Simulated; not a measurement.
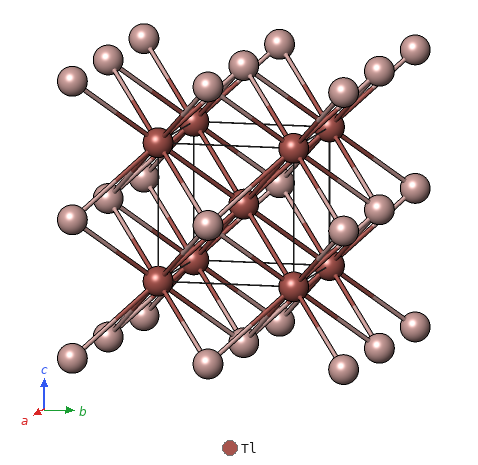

Ball-and-stick drawing of the structure, looking slightly off an axis. The conventional unit cell is outlined; an atom on or near a face, edge or corner is repeated at each equivalent position. Neighbours across the faces are drawn wherever a bond reaches them, in fainter colours.

Tl, space group Im-3m (No. 229), a = 3.57 Å, b = 3.57 Å, c = 3.57 Å, α = 90.00°, β = 90.00°, γ = 90.00°.

The calculation: unnamed code, DFT PBEsol, scalar-relativistic, plane waves, PAW, with a 420 eV plane-wave basis, k-points about 0.14 Å⁻¹ apart, Gaussian smearing of 0.15 eV, no spin polarisation.

What does the calculation say: metal or gapped?

No gap: in this calculation bands cross the Fermi level.

Would the cell expand or shrink if it could?

The computed pressure is 15.3 GPa (compressed: it would expand).

The starting point was a structure as deposited in the Crystallography Open Database. The cell was then strained or its atoms displaced on purpose. It was run through an electronic-structure code as a DFT input.

At this level of theory the cell isn't at rest (compressed, at 15 GPa), so its distances can differ from those at equilibrium, the more so the softer the solid.

Run time: the PBEsol single point behind this needed 4.6 s of wall time on one thread (processor not recorded). The program was a development build.
